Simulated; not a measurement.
**Single-point calculation, with input and output: Ti2Co (part 1 of 2)**

The run: single-point calculation of Ti2Co (Fd-3m, 6 atoms in the cell). Method and program: DFT r2SCAN, scalar-relativistic, plane waves, PAW, spin-polarised.

The structure derives from an entry of the Crystallography Open Database. It belongs to a series of runs on one base structure; here: equal strain along all axes, cell held, atoms relaxed: +2.0 %. Figures and captions count atoms from 1; the log counts them from 0 in places.

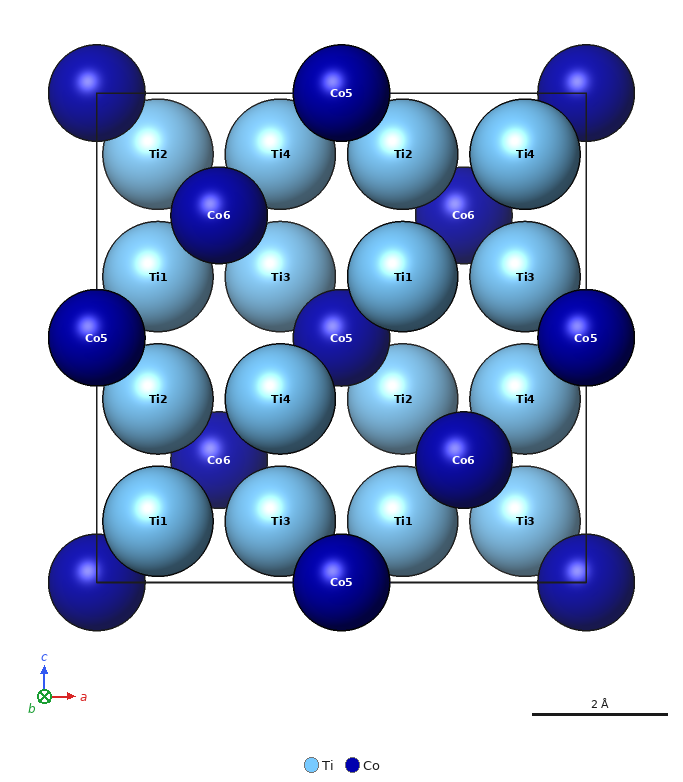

*The input geometry (spheres-only view of the cell 4 times as large as that of the calculation, set on its symmetry axes, along the b axis; atoms are numbered from 1 in the order of the input). An atom can appear more than once, as a periodic image.*

**Summary**

| quantity | value |
| --- | --- |
| outcome | converged |
| space group (tolerance 0.01 Å) | Fd-3m (227) |
| electrons treated | 82 |
| free energy | −20277.5475 eV |
| Fermi energy | 13.352 eV |
| gap on the k-point mesh | none (metallic) |
| net moment of the cell | 5.05 μB |
| integrated absolute moment | 6.40 μB |
| pressure | −5.33 GPa |
| largest force (length of the vector) | under 0.001 eV/Å |
| hardware | 1 thread of Intel Xeon @ 2.70GHz, 189 GiB of memory available, shared host |
| wall time | 2.2 min |
| peak memory | 0.99 GiB |

**Remarks**

The electronic state found may not be the lowest one. The program warns: no lower state was ruled out. The cell is under a tension of 5.3 GPa at this level, so it is not at its volume of zero pressure.

**Input**
```yaml
crystal:
  lattice:
    - [0.0, 3.6357487982, 3.6357487982]
    - [3.6357487982, 0.0, 3.6357487982]
    - [3.6357487982, 3.6357487982, 0.0]
  atoms:
    - { symbol: Ti, position: [0.125, 0.125, 0.125], spin: 0.41 }
    - { symbol: Ti, position: [0.625, 0.125, 0.125], spin: 0.41 }
    - { symbol: Ti, position: [0.125, 0.125, 0.625], spin: 0.41 }
    - { symbol: Ti, position: [0.125, 0.625, 0.125], spin: 0.41 }
    - { symbol: Co, position: [0.5, 0.5, 0.5], spin: 1.94 }
    - { symbol: Co, position: [0.75, 0.75, 0.75], spin: 1.94 }
basis:
  ecutwfc: 500
kpoints:
  mp_grid: { grid: [10, 10, 10] }
hamiltonian:
  xc: r2scan
scf:
  occupations: { method: gaussian, width: 0.1 }
output:
  forces: true
  stress: true
  eigenvalues: true
  populations: true
  write_density: true
  write_potential: true
  elf: true
  volumetric_format: npy
magnetization:
  spin_polarized: true
```

Run as:
```bash
dft run input.yaml --threads 1 --pin off --max-ram 2560MiB --backend cpu --events-out ev --progress --plain --runs-dir out
```

**Log**
```
Engine: dft, x86_64-unknown-linux-gnu
Pseudopotentials: kind: paw
Pseudopotential: Ti, paw, valence charge 12, recommended cutoff 500 eV (meta_gga), Ti.paw
Pseudopotential: Co, paw, valence charge 17, recommended cutoff 500 eV (meta_gga), Co.paw
Functional definition: r2SCAN
  parameter k0 = 0.174
  parameter k1 = 0.065
  parameter a1 = 4.9479
  exchange = r2scan_x(k0 = k0, k1 = k1, a1 = a1)
  correlation = r2scan_c
Crystal: 6 atoms, lattice volume = 96.120 Å³
Basis set: ecut = 500 eV, 2421 PW (Γ), exchange–correlation on 160×160×160 points (64 copies of the dense FFT grid, shifted against one another)
Bands: 53, of which v1, the nominal top of the filled ones, is band 41 counted from 1 (40 counted from 0)
Symmetry: 48 space group operations
Space group: Fd-3m (ITA 227), of the structure as read, at distance tolerance 4.6e-5 Å
Magnetic group: BNS 227.128 (UNI 1630), of the structure as read, at distance tolerance 4.6e-5 Å
k-points: 47 of 1000
Non-local potential: Ti, projectors of the file, l = 0: 3, l = 1: 2, l = 2: 3, l = 3: 1
Non-local potential: Co, projectors of the file, l = 0: 3, l = 1: 2, l = 2: 3, l = 3: 1
PAW form: soft (Blöchl's): semilocal exchange-correlation on the pseudo side does not see the compensation charge
PAW frozen core: Ti, regenerated for the run's functional (the file was generated under x = pbe(κ = 0.804, μ = 0.2195149727645171), c = pbe(β = 0.06672455060314922))
PAW frozen core: Co, regenerated for the run's functional (the file was generated under x = pbe(κ = 0.804, μ = 0.2195149727645171), c = pbe(β = 0.06672455060314922))
PAW one-centre angular grid: Ti, 590 points (default); XC on 160 Gauss nodes
PAW one-centre angular grid: Co, 590 points (default); XC on 160 Gauss nodes
Initial density: superposition of atomic densities (chi_scale 0.1, normalization cell)
Starting moments: Σ|m| = 5.52 μB on 6 of 6 sites
Initial wavefunctions: pseudopotential atomic-orbital guess
Functional: x = r2scan, c = r2scan; τ floored in thin density (d = 2e-4 eV/Å³)
SCF iter   1: F=—  HF=-20275.904980 eV  |F-HF|=—  |Δ(HF+E_count)|=         —  Δρ=4.17e-2 (↑3.01e-2 ↓4.17e-2)  dr2=3.52e0  dr2_τ=4.91e-2  dr2_m=3.23e-1  M=4.777 μB ∫|m|=5.307 μB  β_m=1.00  ethr=3.10e-3  ⟨swp⟩=4.5  Hψ=15291  notcnv=0
Mixer restart at iter 1: flushing history
preconditioner: auto → Kerker (q_TF=auto, 2.657 Å⁻¹)  [metal: Δε(μ)=0.009 eV  Ē_g=4.069 eV  σ=0.100 eV  W_gap=0.05  n_scr=26 (ndim 8)  ℏωp=22.1 eV  f_vac=0.000  D(μ)=8.39/eV (n_scr^D=112)]
spin=Collinear: Kerker preconditioning applied to the charge; magnetization (m = ρ↑ − ρ↓) channel mixes plain (no charge-response kernel on spin).
SCF iter   2: F=—  HF=-20275.974085 eV  |F-HF|=—  |Δ(HF+E_count)|=   6.91e-2  Δρ=1.86e-2 (↑1.70e-2 ↓1.86e-2)  dr2=1.18e0  dr2_τ=1.09e-2  dr2_m=3.33e-2  M=4.787 μB ∫|m|=5.816 μB  β_m=1.00  ethr=3.10e-3  ⟨swp⟩=2.0  Hψ=7923  notcnv=0  defer=415  κ⁻¹=1.0e0(r=1)
SCF iter   3: F=—  HF=-20276.756969 eV  |F-HF|=—  |Δ(HF+E_count)|=   7.83e-1  Δρ=1.18e-2 (↑1.01e-2 ↓1.18e-2)  dr2=5.06e-1  dr2_τ=3.67e-3  dr2_m=4.04e-3  M=4.891 μB ∫|m|=6.216 μB  β_m=1.00  ethr=1.44e-3  ⟨swp⟩=2.3  Hψ=6896  notcnv=0  defer=415  κ⁻¹=8.1e-2(r=2)
SCF iter   4: F=—  HF=-20277.427900 eV  |F-HF|=—  |Δ(HF+E_count)|=   6.71e-1  Δρ=7.21e-3 (↑4.69e-3 ↓7.21e-3)  dr2=1.31e-1  dr2_τ=1.17e-3  dr2_m=2.57e-3  M=4.973 μB ∫|m|=6.458 μB  β_m=1.00  ethr=6.17e-4  ⟨swp⟩=2.7  Hψ=8440  notcnv=0  defer=423  κ⁻¹=1.3e-2(r=3)
SCF iter   5: F=—  HF=-20277.538284 eV  |F-HF|=—  |Δ(HF+E_count)|=         —  Δρ=4.36e-3 (↑3.10e-3 ↓4.36e-3)  dr2=3.31e-2  dr2_τ=4.24e-4  dr2_m=3.38e-3  M=5.034 μB ∫|m|=6.385 μB  β_m=1.00  ethr=1.60e-4  ⟨swp⟩=2.1  Hψ=7632  notcnv=0  defer=443
Mixer restart at iter 5: flushing history
SCF iter   6: F=—  HF=-20277.539936 eV  |F-HF|=—  |Δ(HF+E_count)|=   1.65e-3  Δρ=3.04e-3 (↑2.16e-3 ↓3.04e-3)  dr2=1.90e-2  dr2_τ=2.30e-4  dr2_m=7.92e-4  M=5.056 μB ∫|m|=6.397 μB  β_m=1.00  ethr=4.04e-5  ⟨swp⟩=1.1  Hψ=4997  notcnv=0  defer=443  κ⁻¹=1.0e0(r=1)
SCF iter   7: F=—  HF=-20277.544184 eV  |F-HF|=—  |Δ(HF+E_count)|=   4.25e-3  Δρ=1.12e-3 (↑1.12e-3 ↓1.06e-3)  dr2=2.75e-3  dr2_τ=3.05e-5  dr2_m=1.23e-4  M=5.074 μB ∫|m|=6.403 μB  β_m=1.00  ethr=2.32e-5  ⟨swp⟩=2.0  Hψ=6379  notcnv=0  defer=443  κ⁻¹=2.2e-2(r=2)
SCF iter   8: F=—  HF=-20277.546541 eV  |F-HF|=—  |Δ(HF+E_count)|=   2.36e-3  Δρ=6.97e-4 (↑6.58e-4 ↓6.97e-4)  dr2=6.74e-4  dr2_τ=2.46e-5  dr2_m=1.31e-5  M=5.049 μB ∫|m|=6.381 μB  β_m=1.00  ethr=3.35e-6  ⟨swp⟩=2.0  Hψ=6836  notcnv=0  defer=443  κ⁻¹=6.5e-3(r=3)
SCF iter   9: F=—  HF=-20277.547081 eV  |F-HF|=—  |Δ(HF+E_count)|=   5.40e-4  Δρ=5.54e-4 (↑4.19e-4 ↓5.54e-4)  dr2=3.86e-4  dr2_τ=9.50e-6  dr2_m=6.00e-6  M=5.041 μB ∫|m|=6.374 μB  β_m=1.00  ethr=8.22e-7  ⟨swp⟩=2.0  Hψ=7730  notcnv=0  defer=443  κ⁻¹=4.0e-3(r=4)
SCF iter  10: F=—  HF=-20277.547301 eV  |F-HF|=—  |Δ(HF+E_count)|=   2.20e-4  Δρ=3.72e-4 (↑2.97e-4 ↓3.72e-4)  dr2=2.31e-4  dr2_τ=4.32e-6  dr2_m=2.15e-6  M=5.045 μB ∫|m|=6.376 μB  β_m=1.00  ethr=4.71e-7  ⟨swp⟩=2.0  Hψ=5403  notcnv=0  defer=443  κ⁻¹=1.2e-3(r=5)
SCF iter  11: F=—  HF=-20277.547530 eV  |F-HF|=—  |Δ(HF+E_count)|=   2.29e-4  Δρ=1.34e-4 (↑1.02e-4 ↓1.34e-4)  dr2=5.02e-5  dr2_τ=3.67e-7  dr2_m=2.49e-6  M=5.056 μB ∫|m|=6.383 μB  β_m=1.00  ethr=2.82e-7  ⟨swp⟩=2.0  Hψ=8863  notcnv=0  defer=443  κ⁻¹=5.9e-5(r=6)
SCF iter  12: F=—  HF=-20277.547514 eV  |F-HF|=—  |Δ(HF+E_count)|=   1.58e-5  Δρ=1.37e-4 (↑9.13e-5 ↓1.37e-4)  dr2=1.99e-5  dr2_τ=2.82e-7  dr2_m=2.55e-6  M=5.056 μB ∫|m|=6.383 μB  β_m=1.00  ethr=6.12e-8  ⟨swp⟩=2.0  Hψ=6605  notcnv=0  defer=443  κ⁻¹=5.5e-5(r=7)
SCF iter  13: F=—  HF=-20277.547540 eV  |F-HF|=—  |Δ(HF+E_count)|=   2.50e-5  Δρ=4.67e-5 (↑2.85e-5 ↓4.67e-5)  dr2=2.01e-6  dr2_τ=8.90e-8  dr2_m=3.06e-7  M=5.048 μB ∫|m|=6.377 μB  β_m=1.00  ethr=2.42e-8  ⟨swp⟩=2.2  Hψ=7862  notcnv=0  defer=443  κ⁻¹=1.5e-5(r=8)
SCF iter  14: F=—  HF=-20277.547540 eV  |F-HF|=—  |Δ(HF+E_count)|=   7.91e-7  Δρ=2.43e-5 (↑2.13e-5 ↓2.43e-5)  dr2=8.62e-7  dr2_τ=1.99e-8  dr2_m=9.94e-8  M=5.049 μB ∫|m|=6.377 μB  β_m=1.00  ethr=2.45e-9  ⟨swp⟩=2.0  Hψ=7713  notcnv=0  defer=443  κ⁻¹=1.3e-5(r=8)
SCF iter  15: F=—  HF=-20277.547542 eV  |F-HF|=—  |Δ(HF+E_count)|=   1.66e-6  Δρ=2.93e-5 (↑1.29e-5 ↓2.93e-5)  dr2=1.31e-6  dr2_τ=4.63e-9  dr2_m=6.82e-8  M=5.051 μB ∫|m|=6.378 μB  β_m=1.00  ethr=1.05e-9  ⟨swp⟩=2.4  Hψ=8549  notcnv=0  defer=443  κ⁻¹=1.5e-5(r=8)
SCF iter  16: F=—  HF=-20277.547542 eV  |F-HF|=—  |Δ(HF+E_count)|=   1.02e-7  Δρ=8.83e-6 (↑4.44e-6 ↓8.83e-6)  dr2=1.35e-7  dr2_τ=5.83e-10  dr2_m=8.66e-9  M=5.051 μB ∫|m|=6.378 μB  β_m=1.00  ethr=1.05e-9  ⟨swp⟩=2.0  Hψ=6574  notcnv=0  defer=443  κ⁻¹=3.1e-5(r=8)
SCF iter  17: F=—  HF=-20277.547542 eV  |F-HF|=—  |Δ(HF+E_count)|=   5.58e-8  Δρ=6.95e-6 (↑2.50e-6 ↓6.95e-6)  dr2=6.34e-8  dr2_τ=4.88e-10  dr2_m=7.07e-9  M=5.051 μB ∫|m|=6.378 μB  β_m=1.00  ethr=1.64e-10  ⟨swp⟩=2.0  Hψ=7730  notcnv=0  defer=443  κ⁻¹=1.1e-5(r=8)
SCF iter  18: F=-20277.547542 eV  HF=-20277.547542 eV  |F-HF|=1.93e-8  |Δ(HF+E_count)|=   4.64e-8  Δρ=3.43e-6 (↑2.28e-6 ↓3.43e-6)  dr2=2.96e-8  dr2_τ=1.29e-10  dr2_m=1.30e-9  M=5.051 μB ∫|m|=6.378 μB  ethr=7.74e-11  ⟨swp⟩=11.2  Hψ=30556  notcnv=0
SCF 1 converged in 18 iterations: F = -20277.547542 eV  dr2 = 2.96e-8
  greatest PAW one-centre occupation: 1.004 electrons in one spin orbital (limit 2), on the Co atom at site 5 (counted from 0), in its partial waves of l = 1
```

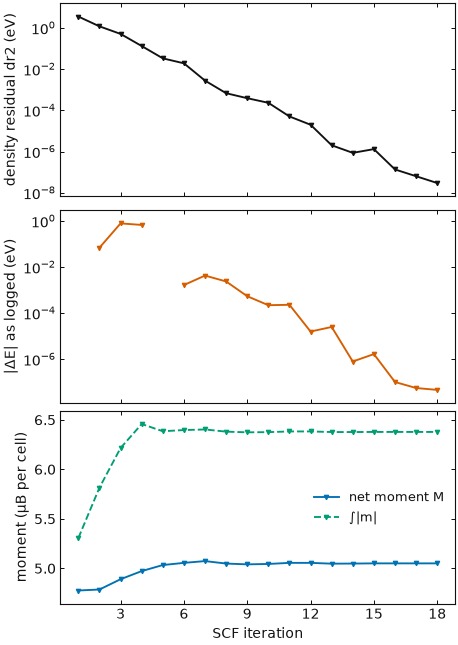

*Convergence of the self-consistent field: density residual dr2, size of the energy change and magnetic moment against the SCF iteration.*

The residual falls almost steadily, with no more than small rises. The net moment goes from 4.8 to 5.1 μB per cell.
